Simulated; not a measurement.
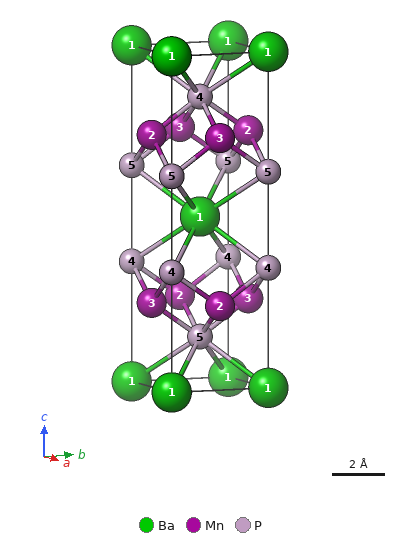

*The starting structure (ball-and-stick view of the cell 2 times as large as that of the calculation, set on its symmetry axes, seen slightly off an axis; atoms are numbered from 1 in the order of the input).*

# Geometry relaxation of BaMn2P2 (part 1 of 2)

The run: geometry relaxation of BaMn2P2 (I4/mmm, 5 atoms in the cell). Method and program: DFT PBE, scalar-relativistic, plane waves, PAW, spin-polarised.

The structure derives from an entry of the Crystallography Open Database. Figures and captions count atoms from 1; the log counts them from 0 in places.

The input
```yaml
crystal:
  lattice:
    - [-2.0185, 2.0185, 6.5305]
    - [2.0185, -2.0185, 6.5305]
    - [2.0185, 2.0185, -6.5305]
  atoms:
    - { symbol: Ba, position: [0.0, 0.0, 0.0] }
    - { symbol: Mn, position: [0.75, 0.25, 0.5], spin: 3.5 }
    - { symbol: Mn, position: [0.25, 0.75, 0.5], spin: 3.5 }
    - { symbol: P, position: [0.357, 0.357, 0.0] }
    - { symbol: P, position: [0.643, 0.643, 0.0] }
basis:
  ecutwfc: 420
  ecutrho_ratio: 4
kpoints:
  mp_grid: { grid: [14, 14, 14] }
hamiltonian:
  xc: pbe
scf:
  occupations: { method: gaussian, width: 0.05 }
output:
  forces: true
  stress: true
  eigenvalues: true
  populations: true
magnetization:
  spin_polarized: true
relax:
  f_tol: 0.01
  max_steps: 60
  cell: { stress_tol: 0.04 }
```

Machine: 4 threads of Intel Xeon @ 2.50GHz (Skylake/Cascade Lake), 189 GiB of memory available, shared host.

Command:
```bash
dft run input.yaml --threads 4 --pin off --max-ram 10240MiB --backend cpu --events-out ev --progress --plain --runs-dir out
```

What the program printed
```
basis.fft_grid_basis auto: the FFT boxes are laid along the combinations [[1, 0, 1], [0, 1, 1], [0, 0, 1]] of the cell's own vectors, 4.037, 4.037 and 7.127 Å long. The dense box has 27×27×48 points. Along the cell's own vectors, as sized, it would have 48×48×48, 3.16 times as many. Of the 16 symmetry operations that the crystal satisfies within crystal.symmetry.tolerance (time reversal apart; of a slab, those that keep its plane) the dense box along the cell's own vectors carries 16, and the one as laid loses 12 of those. basis.fft_grid_basis: typed keeps the cell's own vectors: state it where this run's energies or levels are differenced outside the engine with another run's, or held beside a run that keeps those vectors.
Engine: dft, x86_64-unknown-linux-gnu
Pseudopotentials: kind: paw
Pseudopotential: Ba, paw, valence charge 10, recommended cutoff 420 eV (normal), Ba.paw
Pseudopotential: Mn, paw, valence charge 15, recommended cutoff 420 eV (normal), Mn.paw
Pseudopotential: P, paw, valence charge 5, recommended cutoff 420 eV (normal), P.paw
Functional definition: PBE
  parameter kappa = 0.804
  parameter beta = 0.06672455060314922
  exchange = pbe_x(kappa = kappa, mu = beta*pi^2/3)
  correlation = pbe_c(beta = beta)
Crystal: 5 atoms, lattice volume = 106.430 Å³
Basis set: ecut = 420 eV, 2073 PW (Γ), FFT grids on a1+a3, a2+a3, a3, exchange–correlation on 54×54×96 points (8 copies of the dense FFT grid, shifted against one another)
Bands: 35, of which v1, the nominal top of the filled ones, is band 25 counted from 1 (24 counted from 0)
Symmetry: 16 space group operations
Space group: I4/mmm (ITA 139), of the structure as read, at distance tolerance 4.7e-5 Å
Magnetic group: BNS 139.531 (UNI 1191), of the structure as read, at distance tolerance 4.7e-5 Å
k-points: 244 of 2744
Non-local potential: Ba, projectors of the file, l = 0: 3, l = 1: 2, l = 2: 2, l = 3: 2
Non-local potential: Mn, projectors of the file, l = 0: 3, l = 1: 2, l = 2: 3, l = 3: 1
Non-local potential: P, projectors of the file, l = 0: 2, l = 1: 2, l = 2: 2
PAW form: soft (Blöchl's): semilocal exchange-correlation on the pseudo side does not see the compensation charge
PAW one-centre angular grid: Ba, 194 points (default); XC on 64 Gauss nodes
PAW one-centre angular grid: Mn, 590 points (default); XC on 64 Gauss nodes
PAW one-centre angular grid: P, 110 points (default); XC on 64 Gauss nodes
Initial density: superposition of atomic densities (chi_scale 0.1, normalization cell, long waves kept (reshape's long-wave potential 0.04 eV rms))
Starting moments: Σ|m| = 7 μB on 2 of 5 sites
Initial wavefunctions: pseudopotential atomic-orbital guess
Functional: x = pbe(κ = 0.804, μ = 0.2195149727645171), c = pbe(β = 0.06672455060314922)
SCF iter   1: F=—  HF=-15261.795445 eV  |F-HF|=—  |Δ(HF+E_count)|=         —  Δρ=2.55e-2 (↑2.55e-2 ↓2.02e-2)  dr2=4.81e0  dr2_m=5.80e-2  M=6.455 μB ∫|m|=6.929 μB  β_m=0.30  ethr=3.10e-3  ⟨swp⟩=10.7  Hψ=95480  notcnv=0  defer=24
Mixer restart at iter 1: flushing history
preconditioner: auto → Kerker (q_TF=auto, 2.406 Å⁻¹)  [metal: Δε(μ)=0.001 eV  Ē_g=8.160 eV  σ=0.050 eV  W_gap=0.01  n_scr=32 (ndim 8)  ℏωp=20.4 eV  f_vac=0.000  D(μ)=7.00/eV (n_scr^D=62)]
spin=Collinear: Kerker preconditioning applied to the charge; magnetization (m = ρ↑ − ρ↓) channel mixes plain (no charge-response kernel on spin).
SCF iter   2: F=—  HF=-15260.874271 eV  |F-HF|=—  |Δ(HF+E_count)|=   9.21e-1  Δρ=1.18e-2 (↑1.16e-2 ↓1.18e-2)  dr2=1.15e0  dr2_m=3.89e-2  M=6.622 μB ∫|m|=7.092 μB  β_m=0.35  ethr=3.10e-3  ⟨swp⟩=2.9  Hψ=28242  notcnv=0  defer=1366
SCF iter   3: F=—  HF=-15261.095761 eV  |F-HF|=—  |Δ(HF+E_count)|=   2.21e-1  Δρ=9.53e-3 (↑9.53e-3 ↓8.23e-3)  dr2=3.55e-1  dr2_m=1.44e-2  M=6.601 μB ∫|m|=7.096 μB  β_m=0.62  ethr=2.30e-3  ⟨swp⟩=2.3  Hψ=20565  notcnv=0  defer=1370
SCF iter   4: F=—  HF=-15261.618368 eV  |F-HF|=—  |Δ(HF+E_count)|=   5.23e-1  Δρ=6.38e-3 (↑2.51e-3 ↓6.38e-3)  dr2=8.94e-2  dr2_m=1.06e-2  M=6.375 μB ∫|m|=6.961 μB  β_m=0.81  ethr=7.11e-4  ⟨swp⟩=3.6  Hψ=34764  notcnv=0  defer=1371
SCF iter   5: F=—  HF=-15261.700812 eV  |F-HF|=—  |Δ(HF+E_count)|=         —  Δρ=1.05e-2 (↑1.05e-2 ↓8.53e-3)  dr2=9.73e-3  dr2_m=8.68e-2  M=5.812 μB ∫|m|=6.486 μB  β_m=0.81  ethr=1.79e-4  ⟨swp⟩=3.1  Hψ=33046  notcnv=0  defer=1408
Mixer restart at iter 5: flushing history
SCF iter   6: F=—  HF=-15261.695526 eV  |F-HF|=—  |Δ(HF+E_count)|=   5.29e-3  Δρ=4.44e-3 (↑3.77e-3 ↓4.44e-3)  dr2=5.41e-3  dr2_m=1.61e-2  M=5.715 μB ∫|m|=6.386 μB  β_m=0.91  ethr=1.95e-5  ⟨swp⟩=2.4  Hψ=31414  notcnv=0  defer=1408
SCF iter   7: F=—  HF=-15261.710242 eV  |F-HF|=—  |Δ(HF+E_count)|=   1.47e-2  Δρ=1.06e-2 (↑1.06e-2 ↓5.16e-3)  dr2=2.48e-2  dr2_m=5.94e-2  M=5.349 μB ∫|m|=6.049 μB  β_m=0.38  ethr=1.08e-5  ⟨swp⟩=2.3  Hψ=32179  notcnv=0  defer=1415  recentre
SCF iter   8: F=—  HF=-15261.696808 eV  |F-HF|=—  |Δ(HF+E_count)|=   1.34e-2  Δρ=2.51e-3 (↑1.39e-3 ↓2.51e-3)  dr2=3.46e-3  dr2_m=3.52e-3  M=5.537 μB ∫|m|=6.216 μB  β_m=0.59  ethr=1.08e-5  ⟨swp⟩=2.1  Hψ=32811  notcnv=0  defer=1410
SCF iter   9: F=—  HF=-15261.704036 eV  |F-HF|=—  |Δ(HF+E_count)|=         —  Δρ=5.35e-3 (↑5.35e-3 ↓4.06e-3)  dr2=2.13e-3  dr2_m=2.10e-2  M=5.052 μB ∫|m|=5.765 μB  β_m=0.85  ethr=6.92e-6  ⟨swp⟩=2.1  Hψ=33816  notcnv=0  defer=1443
Mixer restart at iter 9: flushing history
SCF iter  10: F=—  HF=-15261.707945 eV  |F-HF|=—  |Δ(HF+E_count)|=   3.91e-3  Δρ=5.04e-3 (↑4.75e-3 ↓5.04e-3)  dr2=1.49e-3  dr2_m=2.27e-2  M=4.873 μB ∫|m|=5.595 μB  β_m=0.51  ethr=4.26e-6  ⟨swp⟩=2.4  Hψ=34606  notcnv=0  defer=1460
SCF iter  11: F=-15261.708694 eV  HF=-15261.719800 eV  |F-HF|=1.11e-2  |Δ(HF+E_count)|=   1.19e-2  Δρ=9.22e-3 (↑9.22e-3 ↓6.36e-3)  dr2=7.94e-3  dr2_m=5.78e-2  M=4.570 μB ∫|m|=5.299 μB  β_m=0.26  ethr=2.99e-6  ⟨swp⟩=2.1  Hψ=32730  notcnv=0  defer=1484
SCF iter  12: F=-15261.715727 eV  HF=-15261.720610 eV  |F-HF|=4.88e-3  |Δ(HF+E_count)|=   8.10e-4  Δρ=7.01e-3 (↑7.01e-3 ↓5.38e-3)  dr2=3.07e-3  dr2_m=3.66e-2  M=4.446 μB ∫|m|=5.170 μB  β_m=0.96  ethr=2.99e-6  ⟨swp⟩=2.2  Hψ=31071  notcnv=0  defer=1505
SCF iter  13: F=-15261.706939 eV  HF=-15261.714357 eV  |F-HF|=7.42e-3  |Δ(HF+E_count)|=   6.25e-3  Δρ=7.93e-3 (↑7.93e-3 ↓5.66e-3)  dr2=5.79e-3  dr2_m=4.39e-2  M=4.712 μB ∫|m|=5.434 μB  β_m=0.18  ethr=2.99e-6  ⟨swp⟩=2.4  Hψ=32402  notcnv=0  defer=1463
SCF iter  14: F=-15261.711643 eV  HF=-15261.718387 eV  |F-HF|=6.74e-3  |Δ(HF+E_count)|=   4.03e-3  Δρ=7.78e-3 (↑7.78e-3 ↓5.24e-3)  dr2=6.81e-3  dr2_m=4.02e-2  M=4.502 μB ∫|m|=5.219 μB  β_m=0.51  ethr=2.99e-6  ⟨swp⟩=2.0  Hψ=31976  notcnv=0  defer=1502
SCF iter  15: F=-15261.718125 eV  HF=-15261.720079 eV  |F-HF|=1.95e-3  |Δ(HF+E_count)|=   1.69e-3  Δρ=2.62e-3 (↑2.62e-3 ↓1.27e-3)  dr2=1.90e-3  dr2_m=3.61e-3  M=4.291 μB ∫|m|=4.992 μB  β_m=0.43  ethr=2.99e-6  ⟨swp⟩=2.8  Hψ=35258  notcnv=0  defer=1535
SCF iter  16: F=-15261.718736 eV  HF=-15261.719797 eV  |F-HF|=1.06e-3  |Δ(HF+E_count)|=   2.83e-4  Δρ=1.41e-3 (↑1.41e-3 ↓4.66e-4)  dr2=1.15e-3  dr2_m=8.13e-4  M=4.308 μB ∫|m|=5.010 μB  β_m=0.39  ethr=2.99e-6  ⟨swp⟩=1.5  Hψ=21123  notcnv=0  defer=1533
SCF iter  17: F=-15261.718555 eV  HF=-15261.719878 eV  |F-HF|=1.32e-3  |Δ(HF+E_count)|=   8.17e-5  Δρ=1.68e-3 (↑1.68e-3 ↓6.22e-4)  dr2=1.36e-3  dr2_m=1.24e-3  M=4.305 μB ∫|m|=5.008 μB  β_m=0.35  ethr=2.30e-6  ⟨swp⟩=1.2  Hψ=17201  notcnv=0  defer=1533
SCF iter  18: F=-15261.718211 eV  HF=-15261.719802 eV  |F-HF|=1.59e-3  |Δ(HF+E_count)|=   7.62e-5  Δρ=1.87e-3 (↑1.87e-3 ↓6.43e-4)  dr2=1.95e-3  dr2_m=1.47e-3  M=4.307 μB ∫|m|=5.009 μB  β_m=0.11  ethr=2.30e-6  ⟨swp⟩=1.5  Hψ=18499  notcnv=0  defer=1533
SCF iter  19: F=-15261.719517 eV  HF=-15261.719492 eV  |F-HF|=2.58e-5  |Δ(HF+E_count)|=   3.11e-4  Δρ=4.38e-4 (↑4.38e-4 ↓2.44e-4)  dr2=2.06e-4  dr2_m=9.17e-5  M=4.318 μB ∫|m|=5.020 μB  β_m=0.39  ethr=2.30e-6  ⟨swp⟩=2.3  Hψ=28798  notcnv=0  defer=1537
SCF iter  20: F=-15261.719590 eV  HF=-15261.719566 eV  |F-HF|=2.40e-5  |Δ(HF+E_count)|=   7.44e-5  Δρ=1.57e-4 (↑1.52e-4 ↓1.57e-4)  dr2=8.18e-5  dr2_m=1.29e-5  M=4.319 μB ∫|m|=5.022 μB  β_m=0.69  ethr=4.12e-7  ⟨swp⟩=1.6  Hψ=18434  notcnv=0  defer=1541
SCF iter  21: F=-15261.719633 eV  HF=-15261.719634 eV  |F-HF|=4.91e-7  |Δ(HF+E_count)|=   6.77e-5  Δρ=2.22e-4 (↑2.22e-4 ↓2.11e-4)  dr2=3.91e-6  dr2_m=4.36e-5  M=4.308 μB ∫|m|=5.011 μB  β_m=0.80  ethr=1.64e-7  ⟨swp⟩=2.5  Hψ=30390  notcnv=0  defer=1542
SCF iter  22: F=-15261.719637 eV  HF=-15261.719638 eV  |F-HF|=5.22e-7  |Δ(HF+E_count)|=   4.07e-6  Δρ=6.55e-5 (↑6.55e-5 ↓4.93e-5)  dr2=7.38e-7  dr2_m=3.09e-6  M=4.312 μB ∫|m|=5.017 μB  β_m=0.90  ethr=7.82e-9  ⟨swp⟩=3.0  Hψ=34789  notcnv=0  defer=1542
SCF iter  23: F=-15261.719638 eV  HF=-15261.719638 eV  |F-HF|=1.72e-8  |Δ(HF+E_count)|=   2.93e-7  Δρ=4.68e-6 (↑4.68e-6 ↓4.61e-6)  dr2=8.34e-8  dr2_m=7.54e-9  M=4.312 μB ∫|m|=5.016 μB  β_m=0.95  ethr=1.48e-9  ⟨swp⟩=2.2  Hψ=28633  notcnv=0  defer=1542
SCF iter  24: F=-15261.719638 eV  HF=-15261.719638 eV  |F-HF|=8.45e-8  |Δ(HF+E_count)|=   5.27e-8  Δρ=4.64e-6 (↑4.64e-6 ↓3.95e-6)  dr2=9.19e-8  dr2_m=7.67e-10  M=4.312 μB ∫|m|=5.016 μB  ethr=1.67e-10  ⟨swp⟩=12.1  Hψ=108475  notcnv=0
at 6 of the mixer's solves, the last at iteration 17, it left a direction of its history that read negative out of its fit and stepped the other way along it
SCF 1 converged in 24 iterations: F = -15261.719638 eV  dr2 = 9.19e-8
  greatest PAW one-centre occupation: 1.000 electrons in one spin orbital (limit 2), on the Mn atom at site 2 (counted from 0), in its partial waves of l = 1
relax step   1: F+E_penalty+E_count = -15261.71963752 eV  Δ(F+E_penalty+E_count) = +0.000e0 eV  max|allowed force component| = 1.430e0 eV/Å  Δτ_max = 0.0000 Å  P = -10.884 GPa  Ω = 106.430 Å³  (24 SCF iters, dr2 threshold 1.00e-7 eV, accepted)
Crystal: 5 atoms, lattice volume = 95.932 Å³
Basis set: ecut = 420 eV, 1873 PW (Γ), FFT grids on a1+a3, a2+a3, a3, exchange–correlation on 54×54×96 points (8 copies of the dense FFT grid, shifted against one another)
Initial density: handed on by an earlier stage of this run
Starting moments: Σ|m| = 7 μB on 2 of 5 sites; this step starts from the density that it was given
Initial wavefunctions: those handed on with the density
iter 1 solved again at ethr=4.81e-4 eV; its pass at ethr=3.10e-3 eV (dr2=2.41e-1 eV) is discarded
SCF iter   1: F=—  HF=-15262.337436 eV  |F-HF|=—  |Δ(HF+E_count)|=         —  Δρ=2.29e-2 (↑2.29e-2 ↓9.04e-3)  dr2=2.40e-1  dr2_m=2.12e-1  M=3.865 μB ∫|m|=4.508 μB  β_m=0.30  ethr=4.81e-4  ⟨swp⟩=2.0  Hψ=113738  notcnv=0
preconditioner: auto → Kerker (q_TF=auto, 2.448 Å⁻¹)  [metal: Δε(μ)=0.002 eV  Ē_g=8.237 eV  σ=0.050 eV  W_gap=0.02  n_scr=24 (ndim 8)  ℏωp=21.4 eV  f_vac=0.000  D(μ)=3.75/eV (n_scr^D=32)]
spin=Collinear: Kerker preconditioning applied to the charge; magnetization (m = ρ↑ − ρ↓) channel mixes plain (no charge-response kernel on spin).
SCF iter   2: F=—  HF=-15262.300349 eV  |F-HF|=—  |Δ(HF+E_count)|=   3.71e-2  Δρ=1.22e-2 (↑1.22e-2 ↓9.80e-3)  dr2=2.10e-2  dr2_m=1.04e-1  M=3.835 μB ∫|m|=4.488 μB  β_m=0.47  ethr=4.81e-4  ⟨swp⟩=3.0  Hψ=30949  notcnv=0
SCF iter   3: F=—  HF=-15262.357467 eV  |F-HF|=—  |Δ(HF+E_count)|=   5.71e-2  Δρ=7.27e-3 (↑7.27e-3 ↓6.38e-3)  dr2=4.76e-3  dr2_m=3.99e-2  M=3.709 μB ∫|m|=4.374 μB  β_m=0.71  ethr=4.19e-5  ⟨swp⟩=2.2  Hψ=32985  notcnv=0  defer=51
SCF iter   4: F=—  HF=-15262.373439 eV  |F-HF|=—  |Δ(HF+E_count)|=   1.60e-2  Δρ=2.12e-3 (↑1.05e-3 ↓2.12e-3)  dr2=1.97e-2  dr2_m=6.38e-4  M=3.531 μB ∫|m|=4.221 μB  β_m=0.84  ethr=9.52e-6  ⟨swp⟩=2.7  Hψ=34320  notcnv=0  defer=57
SCF iter   5: F=—  HF=-15262.371494 eV  |F-HF|=—  |Δ(HF+E_count)|=   1.94e-3  Δρ=1.37e-3 (↑8.95e-4 ↓1.37e-3)  dr2=3.79e-3  dr2_m=7.94e-5  M=3.512 μB ∫|m|=4.199 μB  β_m=0.92  ethr=9.52e-6  ⟨swp⟩=2.2  Hψ=32244  notcnv=0  defer=1485
SCF iter   6: F=—  HF=-15262.372238 eV  |F-HF|=—  |Δ(HF+E_count)|=   7.43e-4  Δρ=2.15e-4 (↑1.69e-4 ↓2.15e-4)  dr2=1.31e-4  dr2_m=2.38e-6  M=3.534 μB ∫|m|=4.219 μB  β_m=0.93  ethr=7.57e-6  ⟨swp⟩=2.0  Hψ=24542  notcnv=0  defer=1182
SCF iter   7: F=—  HF=-15262.372306 eV  |F-HF|=—  |Δ(HF+E_count)|=   6.84e-5  Δρ=5.41e-5 (↑3.97e-5 ↓5.41e-5)  dr2=1.04e-5  dr2_m=7.98e-7  M=3.541 μB ∫|m|=4.225 μB  β_m=0.96  ethr=2.61e-7  ⟨swp⟩=2.0  Hψ=29262  notcnv=0  defer=1196
SCF iter   8: F=—  HF=-15262.372312 eV  |F-HF|=—  |Δ(HF+E_count)|=   5.73e-6  Δρ=1.87e-5 (↑1.80e-5 ↓1.87e-5)  dr2=6.06e-7  dr2_m=2.38e-7  M=3.543 μB ∫|m|=4.227 μB  β_m=0.98  ethr=2.08e-8  ⟨swp⟩=2.3  Hψ=25048  notcnv=0  defer=1231
SCF iter   9: F=—  HF=-15262.372312 eV  |F-HF|=—  |Δ(HF+E_count)|=   1.67e-7  Δρ=1.07e-5 (↑8.68e-6 ↓1.07e-5)  dr2=5.63e-7  dr2_m=1.61e-9  M=3.544 μB ∫|m|=4.228 μB  β_m=0.99  ethr=1.21e-9  ⟨swp⟩=2.2  Hψ=28726  notcnv=0  defer=1248
SCF iter  10: F=-15262.372312 eV  HF=-15262.372312 eV  |F-HF|=2.05e-9  |Δ(HF+E_count)|=   4.98e-8  Δρ=1.32e-6 (↑1.16e-6 ↓1.32e-6)  dr2=2.73e-9  dr2_m=2.13e-10  M=3.544 μB ∫|m|=4.228 μB  ethr=1.00e-9  ⟨swp⟩=9.1  Hψ=86470  notcnv=0
SCF 2 converged in 10 iterations: F = -15262.372312 eV  dr2 = 2.73e-9
[... from here on the iterations of each SCF are left out, up to the last one ...]
relax step   2: F+E_penalty+E_count = -15262.37231183 eV  Δ(F+E_penalty+E_count) = -6.527e-1 eV  max|allowed force component| = 1.178e0 eV/Å  Δτ_max = 0.0230 Å  P = -4.776 GPa  Ω = 95.932 Å³  energy of the carried Pulay correction = +1.374e-3 eV  (10 SCF iters, dr2 threshold 5.00e-7 eV, accepted)
Crystal: 5 atoms, lattice volume = 94.850 Å³
Basis set: ecut = 420 eV, 1857 PW (Γ), FFT grids on a1+a3, a2+a3, a3, exchange–correlation on 54×54×96 points (8 copies of the dense FFT grid, shifted against one another)
preconditioner: auto → Kerker (q_TF=auto, 2.452 Å⁻¹)  [metal: Δε(μ)=0.004 eV  Ē_g=8.277 eV  σ=0.050 eV  W_gap=0.05  n_scr=24 (ndim 8)  ℏωp=21.6 eV  f_vac=0.000  D(μ)=3.85/eV (n_scr^D=32)]
spin=Collinear: Kerker preconditioning applied to the charge; magnetization (m = ρ↑ − ρ↓) channel mixes plain (no charge-response kernel on spin).
the search or the solves at the SCF's close seem to have found levels that the self-consistency loop had missed (the run counts 1). By its estimate they hold under 1e-12 electrons; where the run keeps them, the occupations were computed again with them
SCF 3 converged in 12 iterations: F = -15262.484573 eV  dr2 = 1.45e-11
relax step   3: F+E_penalty+E_count = -15262.48457286 eV  Δ(F+E_penalty+E_count) = -1.123e-1 eV  max|allowed force component| = 7.604e-1 eV/Å  Δτ_max = 0.0437 Å  P = -3.487 GPa  Ω = 94.850 Å³  energy of the carried Pulay correction = +1.524e-3 eV  (12 SCF iters, dr2 threshold 5.00e-7 eV, accepted)
Crystal: 5 atoms, lattice volume = 91.533 Å³
Basis set: ecut = 420 eV, 1809 PW (Γ), FFT grids on a1+a3, a2+a3, a3, exchange–correlation on 54×54×96 points (8 copies of the dense FFT grid, shifted against one another)
preconditioner: auto → Kerker (q_TF=auto, 2.467 Å⁻¹)  [metal: Δε(μ)=0.009 eV  Ē_g=8.477 eV  σ=0.050 eV  W_gap=0.10  n_scr=24 (ndim 8)  ℏωp=22.0 eV  f_vac=0.000  D(μ)=2.35/eV (n_scr^D=12)]
spin=Collinear: Kerker preconditioning applied to the charge; magnetization (m = ρ↑ − ρ↓) channel mixes plain (no charge-response kernel on spin).
the search or the solves at the SCF's close seem to have found levels that the self-consistency loop had missed (the run counts 2). By its estimate they hold under 1e-12 electrons; where the run keeps them, the occupations were computed again with them
SCF 4 converged in 10 iterations: F = -15262.542271 eV  dr2 = 3.61e-9
relax step   4: F+E_penalty+E_count = -15262.54227097 eV  Δ(F+E_penalty+E_count) = -5.770e-2 eV  max|allowed force component| = 2.968e-1 eV/Å  Δτ_max = 0.0717 Å  P = +1.848 GPa  Ω = 91.533 Å³  energy of the carried Pulay correction = +1.993e-3 eV  (10 SCF iters, dr2 threshold 5.00e-7 eV, accepted)
Crystal: 5 atoms, lattice volume = 92.730 Å³
Basis set: ecut = 420 eV, 1817 PW (Γ), FFT grids on a1+a3, a2+a3, a3, exchange–correlation on 54×54×96 points (8 copies of the dense FFT grid, shifted against one another)
preconditioner: auto → Kerker (q_TF=auto, 2.008 Å⁻¹)  [metal: Δε(μ)=0.003 eV  Ē_g=8.378 eV  σ=0.050 eV  W_gap=0.04  n_scr=12 (ndim 8)  ℏωp=21.8 eV  f_vac=0.000  D(μ)=2.27/eV (n_scr^D=12)]
spin=Collinear: Kerker preconditioning applied to the charge; magnetization (m = ρ↑ − ρ↓) channel mixes plain (no charge-response kernel on spin).
the search or the solves at the SCF's close seem to have found levels that the self-consistency loop had missed (the run counts 1). By its estimate they hold under 1e-12 electrons; where the run keeps them, the occupations were computed again with them
SCF 5 converged in 8 iterations: F = -15262.553382 eV  dr2 = 4.81e-7
relax step   5: F+E_penalty+E_count = -15262.55338201 eV  Δ(F+E_penalty+E_count) = -1.111e-2 eV  max|allowed force component| = 7.330e-3 eV/Å  Δτ_max = 0.0158 Å  P = -0.057 GPa  Ω = 92.730 Å³  energy of the carried Pulay correction = +1.822e-3 eV  (8 SCF iters, dr2 threshold 5.00e-7 eV, accepted)
Crystal: 5 atoms, lattice volume = 92.694 Å³
preconditioner: auto → Kerker (q_TF=auto, 2.010 Å⁻¹)  [metal: Δε(μ)=0.003 eV  Ē_g=8.387 eV  σ=0.050 eV  W_gap=0.03  n_scr=12 (ndim 8)  ℏωp=21.8 eV  f_vac=0.000  D(μ)=2.34/eV (n_scr^D=12)]
spin=Collinear: Kerker preconditioning applied to the charge; magnetization (m = ρ↑ − ρ↓) channel mixes plain (no charge-response kernel on spin).
SCF 6 converged in 7 iterations: F = -15262.553409 eV  dr2 = 1.87e-10
```

Time and hardware: the PBE cell relaxation behind this (5 atoms in its input) took 12 min on 4 threads of Intel Xeon at 2.5 GHz (Skylake/Cascade Lake). The machine was shared, and the program was a development build.
